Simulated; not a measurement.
# Al$_{2}$O$_{3}$: band-structure calculation

- system: Al$_{2}$O$_{3}$ (10 atoms in the cell)
- method: DFT, r2SCAN+rVV10, plane waves, PAW, no spin polarisation

The structure derives from a Materials Project entry. The geometry comes from this level: r2scan-rvv10. Figures and captions count atoms from 1; the log counts them from 0 in places.

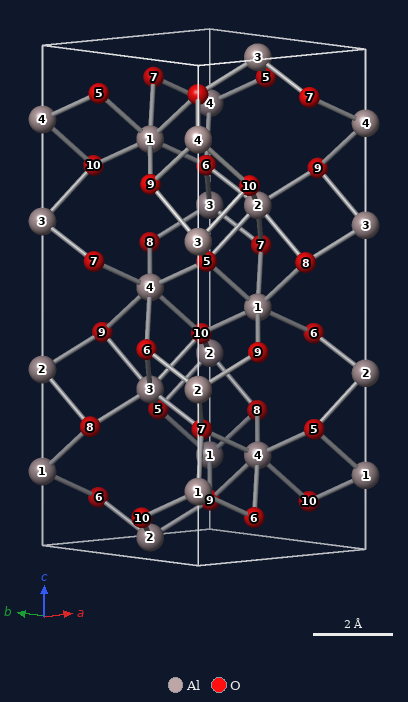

Fig. 1: The structure (ball-and-stick view of the cell 3 times as large as that of the calculation, set on its symmetry axes, seen at an oblique angle; atoms are numbered from 1 in the order of the input).

Results in brief

- outcome: converged
- space group (tolerance 0.01 Å): R-3c (167)
- electrons treated: 48
- free energy: −5587.4695 eV
- Fermi energy: 11.009 eV
- gap on the k-point mesh: 7.15 eV
- pressure: 0.01 GPa
- largest force (length of the vector): 0.001 eV/Å
- hardware: 4 threads of Arm Neoverse V1, 24 GiB of memory available, shared host
- wall time: 9.8 s (CPU time 37 s)
- peak memory: 0.89 GiB

The input
```yaml
crystal:
  lattice:
    - [2.3761915491, 1.3718948305, 4.3236184862]
    - [-2.3761915491, 1.3718948305, 4.3236184862]
    - [0.0, -2.7437896611, 4.3236184862]
  atoms:
    - { symbol: Al, position: [0.148047947, 0.148047947, 0.148047947] }
    - { symbol: Al, position: [0.351952053, 0.351952053, 0.351952053] }
    - { symbol: Al, position: [0.648047947, 0.648047947, 0.648047947] }
    - { symbol: Al, position: [0.851952053, 0.851952053, 0.851952053] }
    - { symbol: O, position: [0.9435900361, 0.5564099639, 0.25] }
    - { symbol: O, position: [0.4435900361, 0.75, 0.0564099639] }
    - { symbol: O, position: [0.5564099639, 0.25, 0.9435900361] }
    - { symbol: O, position: [0.25, 0.9435900361, 0.5564099639] }
    - { symbol: O, position: [0.75, 0.0564099639, 0.4435900361] }
    - { symbol: O, position: [0.0564099639, 0.4435900361, 0.75] }
kpoints:
  mp_grid: { grid: [8, 8, 8] }
  band_path:
    path:
      - [0.0, 0.0, 0.0]
      - [0.5, 0.5, 0.5]
      - [0.7662127611, 0.2337872389, 0.5]
      - [0.5, -0.2337872389, 0.2337872389]
      - [0.5, 0.0, 0.0]
      - [0.3668936194, -0.3668936194, 0.0]
      - [0.6331063806, 0.0, 0.3668936194]
      - [0.5, 0.0, 0.5]
    npoints: 1
hamiltonian:
  xc: r2scan
  dispersion: rvv10
scf:
  occupations: { method: fermi_dirac, width: 0.03 }
  n_extra_bands: 6
output:
  forces: true
  stress: true
  eigenvalues: true
```

Run as:
```bash
dft run input.yaml --threads 4 --pin off --max-ram 4608MiB --backend cpu --events-out ev --progress --plain --runs-dir out
```

What the program printed
```
scf.n_extra_bands = 6 over 24 filled bands (N_el = 48.0): the run solves 30 bands
Engine: dft, aarch64-unknown-linux-gnu
Pseudopotentials: kind: paw
Pseudopotential: Al, paw, valence charge 3, recommended cutoff 500 eV (meta_gga), Al.paw
Pseudopotential: O, paw, valence charge 6, recommended cutoff 500 eV (meta_gga), O.paw
Functional definition: r2SCAN+rVV10
  parameter k0 = 0.174
  parameter k1 = 0.065
  parameter a1 = 4.9479
  exchange = r2scan_x(k0 = k0, k1 = k1, a1 = a1)
  correlation = r2scan_c + rvv10(11.95, 0.0093)
Crystal: 10 atoms, lattice volume = 84.567 Å³
Basis set: ecut = 500 eV, 2157 PW (Γ), exchange–correlation on 180×180×180 points (64 copies of the dense FFT grid, shifted against one another)
Bands: 30, of which v1, the nominal top of the filled ones, is band 24 counted from 1 (23 counted from 0)
Symmetry: 12 space group operations
Space group: R-3c (ITA 167), of the structure as read, at distance tolerance 4.4e-5 Å
k-points: 65 of 512
Non-local potential: Al, projectors of the file, l = 0: 2, l = 1: 2, l = 2: 1
Non-local potential: O, projectors of the file, l = 0: 2, l = 1: 2, l = 2: 1
PAW form: soft (Blöchl's): semilocal exchange-correlation on the pseudo side does not see the compensation charge
rVV10 density: all electrons in the spheres
PAW frozen core: Al, regenerated for the run's functional (the file was generated under x = pbe(κ = 0.804, μ = 0.2195149727645171), c = pbe(β = 0.06672455060314922))
PAW frozen core: O, regenerated for the run's functional (the file was generated under x = pbe(κ = 0.804, μ = 0.2195149727645171), c = pbe(β = 0.06672455060314922))
PAW one-centre angular grid: Al, 302 points (default); XC on 160 Gauss nodes
PAW one-centre angular grid: O, 302 points (default); XC on 160 Gauss nodes
Initial density: superposition of atomic densities (neutral atoms: chi_scale 0, normalization atom), corrected by the library's trained network
Initial wavefunctions: pseudopotential atomic-orbital guess
Functional: x = r2scan, c = r2scan + rvv10(b = 11.95, C = 0.0093); τ floored in thin density (d = 2e-4 eV/Å³)
SCF iter   1: F=—  HF=-5586.945756 eV  |F-HF|=—  |Δ(HF+E_count)|=         —  Δρ=6.89e-3  dr2=3.37e-2  dr2_τ=6.14e-1  ethr=1.77e-3  ⟨swp⟩=9.6  Hψ=11559  notcnv=0  defer=3
preconditioner: auto → Resta (q_TF=auto, 2.483 Å⁻¹)  ε∞=3.4  [insulator: Δε(μ)=7.053 eV  Ē_g=17.997 eV  σ=0.030 eV  W_gap=1.00  n_scr=20 (ndim 8)  ℏωp=28.0 eV  f_vac=0.000  D(μ)=0.00/eV (n_scr^D=0)  ε∞_Penn≈3.4]
SCF iter   2: F=—  HF=-5587.473512 eV  |F-HF|=—  |Δ(HF+E_count)|=   5.28e-1  Δρ=5.56e-3  dr2=2.06e-2  dr2_τ=7.18e-4  ethr=7.02e-5  ⟨swp⟩=3.6  Hψ=4682  notcnv=0  defer=101
SCF iter   3: F=—  HF=-5587.471378 eV  |F-HF|=—  |Δ(HF+E_count)|=   2.13e-3  Δρ=3.58e-3  dr2=8.58e-3  dr2_τ=7.72e-4  ethr=4.28e-5  ⟨swp⟩=2.9  Hψ=3754  notcnv=0  defer=101
SCF iter   4: F=—  HF=-5587.469495 eV  |F-HF|=—  |Δ(HF+E_count)|=   1.88e-3  Δρ=6.13e-4  dr2=2.15e-4  dr2_τ=5.19e-5  ethr=1.79e-5  ⟨swp⟩=2.0  Hψ=3310  notcnv=0  defer=101
SCF iter   5: F=—  HF=-5587.469491 eV  |F-HF|=—  |Δ(HF+E_count)|=   3.70e-6  Δρ=2.20e-4  dr2=2.94e-5  dr2_τ=1.79e-6  ethr=4.48e-7  ⟨swp⟩=2.6  Hψ=3396  notcnv=0  defer=101
SCF iter   6: F=—  HF=-5587.469485 eV  |F-HF|=—  |Δ(HF+E_count)|=   5.84e-6  Δρ=2.63e-5  dr2=4.48e-7  dr2_τ=3.08e-8  ethr=6.12e-8  ⟨swp⟩=2.0  Hψ=3022  notcnv=0  defer=101
SCF iter   7: F=-5587.469485 eV  HF=-5587.469485 eV  |F-HF|=2.55e-11  |Δ(HF+E_count)|=   2.40e-8  Δρ=2.09e-6  dr2=3.59e-9  dr2_τ=3.74e-10  ethr=2.08e-10  ⟨swp⟩=12.0  Hψ=9130  notcnv=0
SCF 1 converged in 7 iterations: F = -5587.469485 eV  dr2 = 3.59e-9
  greatest PAW one-centre occupation: 0.866 electrons in one spin orbital (limit 2), on the O atom at site 6 (counted from 0), in its partial waves of l = 0
NSCF: frozen V_eff on 8 k-points
SCF converged after 7 iterations
Free energy (F): -5587.469485 eV
Harris-Foulkes:  -5587.469485 eV  (|F-HF|=2.55e-11)
Internal energy: -5587.469485 eV  (E = F + TS)
E sigma→0 (E₀):  -5587.469485 eV
Fermi energy:    11.008790 eV
--- Per-component energies (eV) ---
  E_band       = 35.945283
  E_kinetic    = 1193.249370
  E_local      = -1980.468757  (includes V_loc(G=0)·N_el)
  E_nonlocal   = 318.427132
  E_hartree    = 738.456682
  E_xc         = -598.413590
  E_vxc        = -778.457617  (∫ρ·V_xc dr)
  E_paw        = -2856.722089  (= ΣΔE_a)
  E_vpaw       = -240.906639  (= ΣTr[D̂ρ^β])
  E_aug_tail   = 0.004729  (compensation charges beyond the density's cutoff)
  E_vtau       = 47.182966  (kinetic-family band-sum trace: ∫τ·v_τ [+ j·A + Jᵃ·Aᵃ] dr)
  E_ewald      = -2401.570886
  E_core_change = -0.432078  (= ΣΔE_core)
  E_smearing   = -0.000000  (= −TS)
  E_closure    = -0.000000  (closes the sum)
  Σ components = -5587.469485   (vs F -5587.469485, Δ=0.00e0)
--- Forces (eV/Å), atoms counted from 1 ---
  atom   1  Al    -0.00000000     0.00000000    -0.00095866
  atom   2  Al    -0.00000000    -0.00000000     0.00095866
  atom   3  Al     0.00000000     0.00000000    -0.00095866
  atom   4  Al     0.00000000    -0.00000000     0.00095866
  atom   5  O      0.00035573    -0.00000000    -0.00000000
  atom   6  O      0.00017787     0.00030808     0.00000000
  atom   7  O     -0.00017787    -0.00030808    -0.00000000
  atom   8  O     -0.00017787     0.00030808     0.00000000
  atom   9  O      0.00017787    -0.00030808    -0.00000000
  atom  10  O     -0.00035573     0.00000000     0.00000000
  max |Σ_I F_I| component: 6.38e-18 eV/Å
--- Stress (GPa, compression-positive) ---
        0.002508      -0.000000      -0.000000
       -0.000000       0.002508      -0.000000
       -0.000000      -0.000000       0.027771
  P = ⅓ Tr σ = 0.0109 GPa (0.109 kbar)
--- Band table (eV; the first three rows and the last of 65) ---
  k-point 0: bands = ["-12.8323", "-10.5255", "-10.2500", "-10.2500", "-9.9409", "-9.9409", "0.4231", "1.4400", "1.7561", "1.7561", "2.8825", "2.9842", "2.9842", "4.0167", "4.4500", "5.9323", "5.9323", "6.0532", "6.0532", "6.8713", "6.8713", "7.3490", "7.3490", "7.4032", "14.5493", "17.5230", "19.4033", "20.0323", "20.0323", "20.0658"]
  k-point 1: bands = ["-12.7511", "-10.5540", "-10.3072", "-10.2669", "-9.9793", "-9.9449", "0.5141", "1.2183", "1.6544", "2.1960", "2.4306", "2.9135", "3.6187", "4.3616", "4.6198", "5.6084", "5.9095", "5.9701", "6.1351", "6.7028", "6.7398", "7.1239", "7.3295", "7.3688", "14.9206", "17.8283", "19.0399", "19.7699", "19.8721", "20.0616"]
  k-point 2: bands = ["-12.5146", "-10.7786", "-10.3225", "-10.2962", "-10.0736", "-9.9718", "0.6953", "1.2087", "1.3941", "2.2144", "2.7234", "3.1375", "4.4113", "4.6861", "5.0090", "5.3215", "5.5317", "5.9342", "5.9802", "6.0413", "6.5975", "6.9311", "7.2334", "7.2786", "15.8145", "18.5598", "18.5871", "19.1402", "19.4648", "19.8200"]
  k-point 64: bands = ["-11.8356", "-11.8356", "-10.1131", "-10.1131", "-10.1131", "-10.1131", "1.7428", "1.7428", "2.8755", "2.8755", "2.8755", "2.8755", "3.2846", "3.2846", "5.0975", "5.0975", "5.3425", "5.3425", "5.3425", "5.3425", "6.9985", "6.9985", "6.9985", "6.9985", "17.0304", "17.0304", "19.5804", "19.5804", "21.1330", "21.1330"]
```

File bands.tsv
```
# k_distance	band_0	band_1	band_2	band_3	band_4	band_5	band_6	band_7	band_8	band_9	band_10	band_11	band_12	band_13	band_14	band_15	band_16	band_17	band_18	band_19	band_20	band_21	band_22	band_23	band_24	band_25	band_26	band_27	band_28	band_29
# fermi_ev = 11.008790
# lock_threshold_ev = 1e-6
# [0, 0, 0] at k_distance = 0.000000
# [0.5, 0.5, 0.5] at k_distance = 0.726612
# [0.7662127611, 0.2337872389, 0.5] at k_distance = 1.430538
# [0.5, -0.2337872389, 0.2337872389] at k_distance = 2.004255
# [0.5, 0, 0] at k_distance = 2.622441
# [0.3668936194, -0.3668936194, 0] at k_distance = 3.170041
# [0.6331063806, 0, 0.3668936194] at k_distance = 3.678250
# [0.5, 0, 0.5] at k_distance = 4.030213
# levels_relative_to = fermi_ev
# free_energy_ev = -5587.469485
# largest_residual_norms_ev = 1.695e-4 1.583e-4 1.319e-4 1.627e-4 1.858e-4 2.241e-4 4.182e-4 4.199e-4 5.826e-4 8.549e-4 8.205e-4 1.032e-3 6.922e-4 7.531e-4 6.018e-4 6.773e-4 7.166e-4 7.357e-4 7.265e-4 1.034e-3 5.220e-4 4.116e-4 4.022e-4 1.101e-3 3.090e-3 1.336e-3 9.192e-4 2.037e-3 2.354e-3 3.199e-3
0.000000	-23.841111	-21.534294	-21.258749	-21.258749	-20.949665	-20.949665	-10.585697	-9.568742	-9.252715	-9.252715	-8.126256	-8.024634	-8.024634	-6.992084	-6.558826	-5.076451	-5.076451	-4.955619	-4.955619	-4.137483	-4.137483	-3.659771	-3.659771	-3.605584	3.540550	6.514201	8.394539	9.023546	9.023546	9.056997
0.726612	-22.844394	-22.844394	-21.121903	-21.121903	-21.121903	-21.121903	-9.265941	-9.265941	-8.133264	-8.133264	-8.133264	-8.133264	-7.724170	-7.724170	-5.911255	-5.911255	-5.666255	-5.666255	-5.666255	-5.666255	-4.010319	-4.010319	-4.010319	-4.010319	6.021565	6.021565	8.571650	8.571650	10.124172	10.124173
1.430538	-22.372245	-22.372245	-21.817191	-21.817191	-21.007149	-21.007149	-9.439856	-9.439856	-8.747055	-8.747055	-7.784537	-7.784537	-7.214657	-7.214657	-5.772847	-5.772847	-5.511617	-5.511617	-4.832211	-4.832211	-4.491195	-4.491195	-4.136840	-4.136840	7.120791	7.120791	7.526597	7.526597	8.030028	8.030028
2.004255	-22.372245	-22.372245	-21.817191	-21.817191	-21.007149	-21.007149	-9.439856	-9.439856	-8.747055	-8.747055	-7.784537	-7.784537	-7.214657	-7.214657	-5.772847	-5.772847	-5.511617	-5.511617	-4.832211	-4.832211	-4.491195	-4.491195	-4.136840	-4.136840	7.120791	7.120791	7.526597	7.526597	8.030028	8.030029
2.622441	-22.695446	-22.695446	-21.272689	-21.272689	-21.145236	-21.145236	-10.129921	-10.129921	-8.884520	-8.884520	-7.252842	-7.252842	-7.095197	-7.095197	-5.859199	-5.859199	-5.203868	-5.203868	-4.960564	-4.960564	-4.552705	-4.552705	-3.900930	-3.900930	6.818442	6.818442	7.134257	7.134257	9.177360	9.177360
3.170041	-22.494715	-22.319868	-21.895953	-21.458467	-21.299326	-20.916903	-9.604439	-9.307455	-8.930437	-8.606800	-8.196021	-7.620326	-7.429890	-6.679632	-6.354881	-5.691021	-5.284223	-5.147578	-4.923215	-4.760493	-4.527548	-4.492702	-4.194641	-3.908844	6.920818	6.979167	7.109863	7.589837	8.143315	8.216681
3.678250	-22.494715	-22.319868	-21.895953	-21.458467	-21.299326	-20.916903	-9.604439	-9.307455	-8.930437	-8.606800	-8.196021	-7.620326	-7.429890	-6.679632	-6.354881	-5.691021	-5.284223	-5.147578	-4.923215	-4.760493	-4.527548	-4.492702	-4.194641	-3.908844	6.920818	6.979167	7.109863	7.589837	8.143315	8.216681
4.030213	-22.680213	-22.016157	-21.808451	-21.624083	-21.373373	-20.898213	-9.832922	-9.399799	-8.424571	-8.278464	-7.917510	-7.592189	-7.450255	-6.924563	-6.199993	-5.968158	-5.440017	-5.189401	-5.000119	-4.949097	-4.669185	-4.540022	-4.388552	-3.879210	6.971936	7.206665	7.288504	7.868029	8.635810	8.683050
```

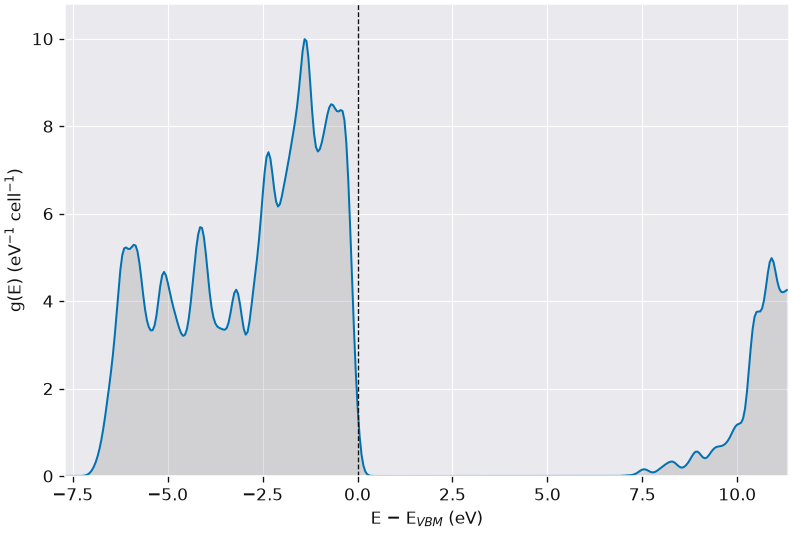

Fig. 2: Density of states (the curve is built from the levels of the k mesh with Gaussians 0.3 eV wide, which also blur the band edges), with energies from the valence-band top. There is a gap of 7.15 eV on the k-point mesh. Small ripples come from the finite k-point mesh.
